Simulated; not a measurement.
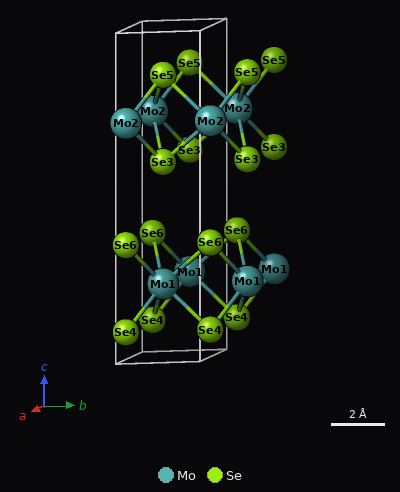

*The starting structure (ball-and-stick view of the cell of the calculation, repeated 2 × 2 × 1, seen slightly off an axis; atoms are numbered from 1 in the order of the input).*

**Geometry relaxation, with input and output: MoSe$_{2}$**

- system: MoSe$_{2}$ (P6₃/mmc, 6 atoms in the cell)
- method: DFT PBE+D3(BJ), scalar-relativistic, plane waves, PAW, no spin polarisation

The structure derives from an entry of the Crystallography Open Database. Figures and captions count atoms from 1; the log counts them from 0 in places.

Output:
```
Engine: dft, aarch64-unknown-linux-gnu
Pseudopotentials: kind: paw
Pseudopotential: Mo, paw, valence charge 14, recommended cutoff 420 eV (normal), Mo.paw
Pseudopotential: Se, paw, valence charge 16, recommended cutoff 420 eV (normal), Se.paw
Functional definition: PBE
  parameter kappa = 0.804
  parameter beta = 0.06672455060314922
  exchange = pbe_x(kappa = kappa, mu = beta*pi^2/3)
  correlation = pbe_c(beta = beta)
Crystal: 6 atoms, lattice volume = 118.267 Å³
Basis set: ecut = 420 eV, 2347 PW (Γ), exchange–correlation on 48×48×180 points (8 copies of the dense FFT grid, shifted against one another)
Bands: 56, of which v1, the nominal top of the filled ones, is band 46 counted from 1 (45 counted from 0)
Symmetry: 24 space group operations
Space group: P63/mmc (ITA 194), of the structure as read, at distance tolerance 4.9e-5 Å
k-points: 38 of 288
Non-local potential: Mo, projectors of the file, l = 0: 3, l = 1: 2, l = 2: 2, l = 3: 1
Non-local potential: Se, projectors of the file, l = 0: 2, l = 1: 2, l = 2: 3, l = 3: 1
PAW form: soft (Blöchl's): semilocal exchange-correlation on the pseudo side does not see the compensation charge
PAW one-centre angular grid: Mo, 590 points (default); XC on 64 Gauss nodes
PAW one-centre angular grid: Se, 590 points (default); XC on 64 Gauss nodes
Initial density: superposition of atomic densities (neutral atoms: chi_scale 0, normalization atom), corrected by the library's trained network
Initial wavefunctions: pseudopotential atomic-orbital guess
Functional: x = pbe(κ = 0.804, μ = 0.2195149727645171), c = pbe(β = 0.06672455060314922)
SCF iter   1: F=—  HF=-31795.161469 eV  |F-HF|=—  |Δ(HF+E_count)|=         —  Δρ=5.13e-3  dr2=1.77e-2  ethr=1.77e-3  ⟨swp⟩=6.4  Hψ=7469  notcnv=0
preconditioner: auto → Resta (q_TF=auto, 2.616 Å⁻¹)  ε∞=6.6  [insulator: Δε(μ)=0.766 eV  Ē_g=8.648 eV  σ=0.020 eV  W_gap=1.00  n_scr=40 (ndim 8)  ℏωp=20.5 eV  f_vac=0.031  D(μ)=0.00/eV (n_scr^D=0)  ε∞_Penn≈6.6]
SCF iter   2: F=—  HF=-31795.169773 eV  |F-HF|=—  |Δ(HF+E_count)|=   8.30e-3  Δρ=2.92e-3  dr2=3.74e-3  ethr=1.92e-5  ⟨swp⟩=2.0  Hψ=3446  notcnv=0  defer=76
SCF iter   3: F=—  HF=-31795.172311 eV  |F-HF|=—  |Δ(HF+E_count)|=   2.54e-3  Δρ=1.61e-3  dr2=1.11e-3  ethr=4.06e-6  ⟨swp⟩=2.4  Hψ=2979  notcnv=0  defer=76
SCF iter   4: F=—  HF=-31795.173597 eV  |F-HF|=—  |Δ(HF+E_count)|=   1.29e-3  Δρ=1.07e-4  dr2=7.80e-6  ethr=1.21e-6  ⟨swp⟩=2.0  Hψ=2809  notcnv=0  defer=76
SCF iter   5: F=—  HF=-31795.173609 eV  |F-HF|=—  |Δ(HF+E_count)|=   1.15e-5  Δρ=5.00e-5  dr2=2.16e-6  ethr=8.48e-9  ⟨swp⟩=2.0  Hψ=3727  notcnv=0  defer=76
SCF iter   6: F=—  HF=-31795.173611 eV  |F-HF|=—  |Δ(HF+E_count)|=   1.80e-6  Δρ=1.41e-5  dr2=2.84e-7  ethr=2.34e-9  ⟨swp⟩=2.0  Hψ=3694  notcnv=0  defer=76
SCF iter   7: F=-31795.173611 eV  HF=-31795.173611 eV  |F-HF|=1.49e-8  |Δ(HF+E_count)|=   1.48e-7  Δρ=4.01e-6  dr2=3.07e-8  ethr=1.09e-10  ⟨swp⟩=12.2  Hψ=12959  notcnv=0
SCF 1 converged in 7 iterations: F = -31795.173611 eV  dr2 = 3.07e-8
  greatest PAW one-centre occupation: 1.000 electrons in one spin orbital (limit 2), on the Se atom at site 5 (counted from 0), in its partial waves of l = 2
relax step   1: F+E_penalty+E_count = -31795.17361078 eV  Δ(F+E_penalty+E_count) = +0.000e0 eV  max|allowed force component| = 8.934e-3 eV/Å  Δτ_max = 0.0000 Å  P = -0.025 GPa  Ω = 118.267 Å³  (7 SCF iters, dr2 threshold 1.00e-7 eV, accepted)
Initial density: handed on by an earlier stage of this run
Initial wavefunctions: pseudopotential atomic-orbital guess (no wavefunctions were taken with the density)
iter 1 solved again at ethr=6.90e-8 eV; its pass at ethr=3.10e-3 eV (dr2=6.34e-5 eV) is discarded
SCF iter   1: F=—  HF=-31795.173607 eV  |F-HF|=—  |Δ(HF+E_count)|=         —  Δρ=4.00e-6  dr2=2.63e-8  ethr=6.90e-8  ⟨swp⟩=3.6  Hψ=13342  notcnv=0
preconditioner: auto → Resta (q_TF=auto, 2.616 Å⁻¹)  ε∞=6.6  [insulator: Δε(μ)=0.763 eV  Ē_g=8.638 eV  σ=0.020 eV  W_gap=1.00  n_scr=40 (ndim 8)  ℏωp=20.5 eV  f_vac=0.028  D(μ)=0.00/eV (n_scr^D=0)  ε∞_Penn≈6.6]
SCF iter   2: F=—  HF=-31795.173611 eV  |F-HF|=—  |Δ(HF+E_count)|=   4.04e-6  Δρ=2.86e-6  dr2=1.32e-8  ethr=2.86e-11  ⟨swp⟩=3.0  Hψ=4065  notcnv=0
SCF iter   3: F=—  HF=-31795.173611 eV  |F-HF|=—  |Δ(HF+E_count)|=   9.95e-9  Δρ=1.63e-6  dr2=7.00e-9  ethr=1.44e-11  ⟨swp⟩=2.0  Hψ=2661  notcnv=0
SCF iter   4: F=—  HF=-31795.173611 eV  |F-HF|=—  |Δ(HF+E_count)|=   5.68e-9  Δρ=5.09e-7  dr2=5.73e-10  ethr=7.60e-12  ⟨swp⟩=2.0  Hψ=2796  notcnv=0
SCF iter   5: F=-31795.173611 eV  HF=-31795.173611 eV  |F-HF|=0.00e0  |Δ(HF+E_count)|=  4.37e-11  Δρ=2.32e-7  dr2=7.27e-11  ethr=1.00e-12  ⟨swp⟩=6.1  Hψ=10357  notcnv=0
SCF 2 converged in 5 iterations: F = -31795.173611 eV  dr2 = 7.27e-11
relax step   2: F+E_penalty+E_count = -31795.17361080 eV  Δ(F+E_penalty+E_count) = -1.350e-8 eV  max|allowed force component| = 8.930e-3 eV/Å  Δτ_max = 0.0000 Å  P = -0.024 GPa  Ω = 118.267 Å³  stress off target by 5.43e-2 GPa  SCF on the basis re-selected at this cell (its energy is not comparable with the rows above)  (5 SCF iters)
```

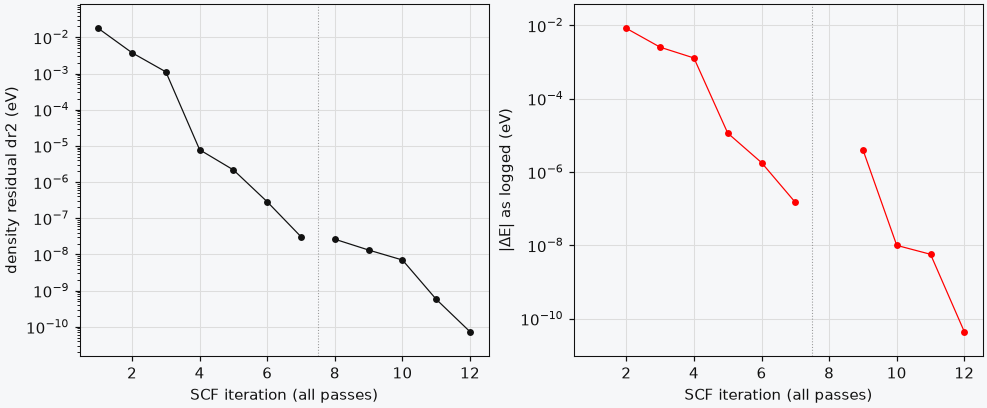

*Convergence of the self-consistent field: density residual dr2 and size of the energy change against the SCF iteration. The dotted lines part the SCF passes of the relaxation: geometry steps, rejected trials and re-solves on a re-selected basis.*

The passes take 7 and 5 iterations.

```
basis re-selected at this cell: Δ(F+E_penalty+E_count) = -1.350e-8 eV, ΔP = +0.000 GPa vs the last step (what re-selecting the basis moved, of the pressure what is left beyond the Pulay correction that the steps carried, after the strain that the cell walked since its last selection, with what the two solves' SCF thresholds leave and, on support functions, any second-order correction that the steps lacked; it is no measure of the basis error at this ecutwfc). This SCF's stress stands 5.43e-2 GPa from its target on what of the cell is left free (relax.cell.stress_tol is 1.00e-1 GPa) and its largest allowed force component is 8.93e-3 eV/Å (relax.f_tol is 2.00e-2 eV/Å): within both
SCF converged after 5 iterations
Free energy (F): -31795.173611 eV
Harris-Foulkes:  -31795.173611 eV  (|F-HF|=0.00e0)
Internal energy: -31795.173611 eV  (E = F + TS)
E sigma→0 (E₀):  -31795.173611 eV
Fermi energy:    13.260007 eV
--- Per-component energies (eV) ---
  E_band       = -1590.652818
  E_kinetic    = 1360.801028
  E_local      = -11430.723841  (includes V_loc(G=0)·N_el)
  E_nonlocal   = -2095.721320
  E_hartree    = 5421.324096
  E_xc         = -786.639062
  E_vxc        = -854.658841  (∫ρ·V_xc dr)
  E_paw        = -14048.313814  (= ΣΔE_a)
  E_vpaw       = 587.004022  (= ΣTr[D̂ρ^β])
  E_aug_tail   = -0.002285  (compensation charges beyond the density's cutoff)
  E_ewald      = -10213.019071
  E_disp       = -2.879341  (pairwise vdW)
  E_smearing   = -0.000000  (= −TS)
  E_closure    = 0.000000  (closes the sum)
  Σ components = -31795.173611   (vs F -31795.173611, Δ=0.00e0)
--- Forces (eV/Å), atoms counted from 1 ---
  atom   1  Mo    -0.00000000     0.00000000     0.00000000
  atom   2  Mo     0.00000000    -0.00000000     0.00000000
  atom   3  Se    -0.00000000     0.00000000     0.00893039
  atom   4  Se     0.00000000    -0.00000000     0.00893039
  atom   5  Se    -0.00000000     0.00000000    -0.00893039
  atom   6  Se     0.00000000    -0.00000000    -0.00893039
  max |Σ_I F_I| component: 5.78e-18 eV/Å
--- Stress (GPa, compression-positive) ---
       -0.054335      -0.000000       0.000000
       -0.000000      -0.054335       0.000000
        0.000000       0.000000       0.035297
  P = ⅓ Tr σ = -0.0245 GPa (-0.245 kbar)
--- Band table (eV; the first three rows and the last of 38) ---
  k-point 0: bands = ["-48.3258", "-48.3258", "-34.9398", "-34.9398", "-34.9398", "-34.9398", "-34.9395", "-34.9395", "-34.9394", "-34.9394", "-34.9048", "-34.9048", "-34.9043", "-34.9043", "-34.9039", "-34.9039", "-34.9034", "-34.9034", "-34.8911", "-34.8908", "-34.8891", "-34.8887", "-22.4927", "-22.4926", "-22.2917", "-22.2917", "-22.2917", "-22.2917", "-2.0706", "-1.6916", "-1.1649", "-0.6075", "6.2645", "7.5924", "9.3040", "10.3503", "10.3503", "10.3717", "10.3717", "11.3287", "11.3287", "11.3919", "11.3919", "11.6838", "12.2060", "12.8789", "15.3328", "15.3328", "15.4230", "15.4230", "15.4718", "15.4718", "15.7313", "15.7313", "18.2370", "18.7406"]
  k-point 1: bands = ["-48.3258", "-48.3258", "-34.9398", "-34.9398", "-34.9398", "-34.9398", "-34.9394", "-34.9394", "-34.9394", "-34.9394", "-34.9046", "-34.9046", "-34.9046", "-34.9046", "-34.9036", "-34.9036", "-34.9036", "-34.9036", "-34.8910", "-34.8910", "-34.8889", "-34.8889", "-22.4926", "-22.4926", "-22.2917", "-22.2917", "-22.2917", "-22.2917", "-1.9284", "-1.9284", "-0.8417", "-0.8417", "6.7805", "6.7805", "10.3607", "10.3607", "10.3607", "10.3607", "10.4549", "10.4549", "11.3604", "11.3604", "11.3604", "11.3604", "12.7182", "12.7182", "15.3497", "15.3497", "15.3497", "15.3497", "15.6292", "15.6292", "15.6292", "15.6292", "18.5285", "18.5285"]
  k-point 2: bands = ["-48.3241", "-48.3241", "-34.9398", "-34.9397", "-34.9395", "-34.9395", "-34.9395", "-34.9394", "-34.9392", "-34.9391", "-34.9049", "-34.9048", "-34.9044", "-34.9044", "-34.9040", "-34.9039", "-34.9036", "-34.9034", "-34.8910", "-34.8906", "-34.8889", "-34.8886", "-22.4886", "-22.4885", "-22.3105", "-22.3105", "-22.2960", "-22.2959", "-1.9716", "-1.5953", "-1.1035", "-0.5595", "6.3854", "7.7112", "9.1972", "10.0888", "10.1261", "10.4437", "10.4736", "10.9271", "11.1631", "11.2348", "11.3802", "11.7109", "12.3282", "12.6999", "15.1345", "15.1548", "15.2041", "15.3057", "15.3095", "15.4500", "15.5957", "15.6014", "18.7955", "19.2324"]
  k-point 37: bands = ["-48.2976", "-48.2976", "-34.9377", "-34.9377", "-34.9369", "-34.9369", "-34.9367", "-34.9367", "-34.9365", "-34.9365", "-34.9063", "-34.9063", "-34.9056", "-34.9056", "-34.9048", "-34.9048", "-34.9042", "-34.9042", "-34.8886", "-34.8886", "-34.8863", "-34.8863", "-22.4996", "-22.4996", "-22.4654", "-22.4654", "-22.4235", "-22.4235", "0.2415", "0.2415", "0.3022", "0.3022", "7.3030", "7.3030", "7.7724", "7.7724", "8.4119", "8.4119", "8.6634", "8.6634", "9.7328", "9.7328", "10.2417", "10.2417", "12.4362", "12.4362", "14.0434", "14.0434", "14.9245", "14.9245", "15.5788", "15.5788", "16.7888", "16.7888", "19.1834", "19.1834"]
--- Relaxed structure (1 steps of the walk, 1 accepted, 1 SCFs on fresh bases) ---
  F+E_penalty+E_count = -31795.17361080 eV   max|allowed force component| = 8.930e-3 eV/Å   (the final SCF, on the basis selected at the relaxed cell)
  cell:  # Å, volume = 118.2670 Å³
    - [3.277772412902762, 2.8867484874414782e-11, 0.0]
    - [-1.638886206476381, 2.8386341773831743, 0.0]
    - [0.0, 0.0, 12.7108754459]
  atoms:
    - { symbol: Mo, position: [0.33333333333333326, 0.6666666666666666, 0.24999999999999994] }
    - { symbol: Mo, position: [0.6666666666666665, 0.33333333333333326, 0.7499999999999998] }
    - { symbol: Se, position: [0.33333333333333326, 0.6666666666666666, 0.6183049691999999] }
    - { symbol: Se, position: [0.6666666666666665, 0.33333333333333326, 0.11830496919999997] }
    - { symbol: Se, position: [0.33333333333333326, 0.6666666666666666, 0.8816950307999998] }
    - { symbol: Se, position: [0.6666666666666665, 0.33333333333333326, 0.3816950307999999] }
```

Trajectory as extended XYZ (Å, eV, eV/Å), 2 frames, from step=1 to step=2:
```
6
Lattice="3.2778 0.0000 0.0000 -1.6389 2.8386 0.0000 0.0000 0.0000 12.7109" Properties=species:S:1:pos:R:3:forces:R:3 step=1 energy=-31795.17361 pressure_GPa=-0.02
Mo    0.0000    1.8924    3.1777    0.0000   0.0000   0.0000
Mo    1.6389    0.9462    9.5332    0.0000   0.0000   0.0000
Se    0.0000    1.8924    7.8592    0.0000   0.0000   0.0089
Se    1.6389    0.9462    1.5038    0.0000   0.0000   0.0089
Se    0.0000    1.8924   11.2071    0.0000   0.0000  -0.0089
Se    1.6389    0.9462    4.8517    0.0000   0.0000  -0.0089
6
Lattice="3.2778 0.0000 0.0000 -1.6389 2.8386 0.0000 0.0000 0.0000 12.7109" Properties=species:S:1:pos:R:3:forces:R:3 step=2 energy=-31795.17361 pressure_GPa=-0.02
Mo    0.0000    1.8924    3.1777    0.0000   0.0000   0.0000
Mo    1.6389    0.9462    9.5332    0.0000   0.0000   0.0000
Se    0.0000    1.8924    7.8592    0.0000   0.0000   0.0089
Se    1.6389    0.9462    1.5038    0.0000   0.0000   0.0089
Se    0.0000    1.8924   11.2071    0.0000   0.0000  -0.0089
Se    1.6389    0.9462    4.8517    0.0000   0.0000  -0.0089
```

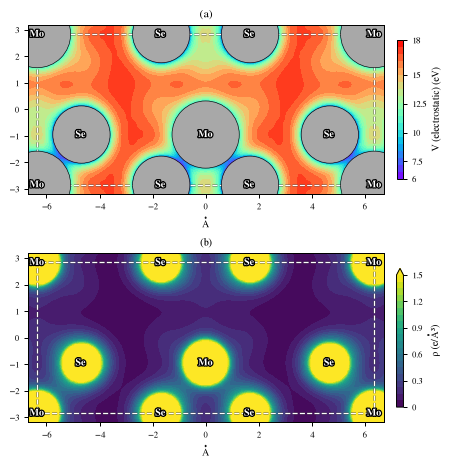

*(a) electrostatic potential energy of an electron; (b) valence pseudo-density on the (110) plane of the conventional cell. Grey discs, where drawn, cover atomic cores.*

The section cuts through Mo and Se sites. Mo–Se (2.53 Å): ρ at the midpoint is about 0.53 e/Å³. Away from the nuclei the density in this plane falls to 0.02 e/Å³ at its lowest. Outside the cores the potential energy rises away from the atoms and is highest about 2.4 Å from the nearest atoms; outside the discs it spans about 11 eV, and its zero is arbitrary. In a PAW calculation such maps are meaningful between the atoms, not at the nuclei.

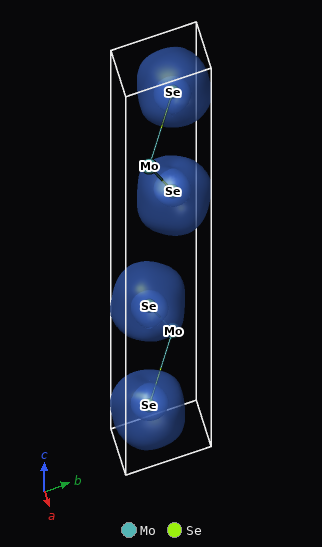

*Isosurface of the electron localisation function at 0.65 (blue), seen at an oblique angle. Core shells and regions of very low density are left out. Sticks mark near contacts. The outline is the cell set on symmetry axes.*

Values along some short contacts: Mo–Se (2.53 Å): the ELF is about 0.50 at the midpoint.

This output came from the following input.

Input file:
```yaml
crystal:
  lattice:
    - [3.2777724129, 0.0, 0.0]
    - [-1.6388862065, 2.8386341774, 0.0]
    - [0.0, 0.0, 12.7108754459]
  atoms:
    - { symbol: Mo, position: [0.3333333333, 0.6666666667, 0.25] }
    - { symbol: Mo, position: [0.6666666667, 0.3333333333, 0.75] }
    - { symbol: Se, position: [0.3333333333, 0.6666666667, 0.6183049692] }
    - { symbol: Se, position: [0.6666666667, 0.3333333333, 0.1183049692] }
    - { symbol: Se, position: [0.3333333333, 0.6666666667, 0.8816950308] }
    - { symbol: Se, position: [0.6666666667, 0.3333333333, 0.3816950308] }
basis:
  ecutwfc: 420
kpoints:
  mp_grid: { grid: [12, 12, 2] }
hamiltonian:
  xc: pbe
  dispersion: d3bj
scf:
  occupations: { method: gaussian, width: 0.02 }
output:
  forces: true
  stress: true
  eigenvalues: true
  write_density: true
  write_potential: true
  elf: true
  volumetric_format: npy
relax:
  adjacent_minimum: "off"
  f_tol: 0.02
  max_steps: 70
  cell: { stress_tol: 0.1 }
```

Launch command:
```bash
dft run input.yaml --threads 2 --pin off --max-ram 5120MiB --backend cpu --events-out ev --progress --plain --runs-dir out
```

Key numbers:

| quantity | value |
| --- | --- |
| outcome | converged |
| space group (tolerance 0.01 Å) | P6₃/mmc (194) |
| electrons treated | 92 |
| free energy | −31795.1736 eV |
| Fermi energy | 13.260 eV |
| gap on the k-point mesh | 0.76 eV |
| pressure | −0.02 GPa |
| final volume | 118.27 Å³ |
| largest force (length of the vector) at the end | 0.009 eV/Å |
| final cell | a = 3.278 Å, b = 3.278 Å, c = 12.711 Å, α = 90.00°, β = 90.00°, γ = 120.00° |
| hardware | 2 threads of Arm Neoverse V2, 24 GiB of memory available, shared host |
| wall time | 12 s (CPU time 24 s) |
| peak memory | 0.53 GiB |
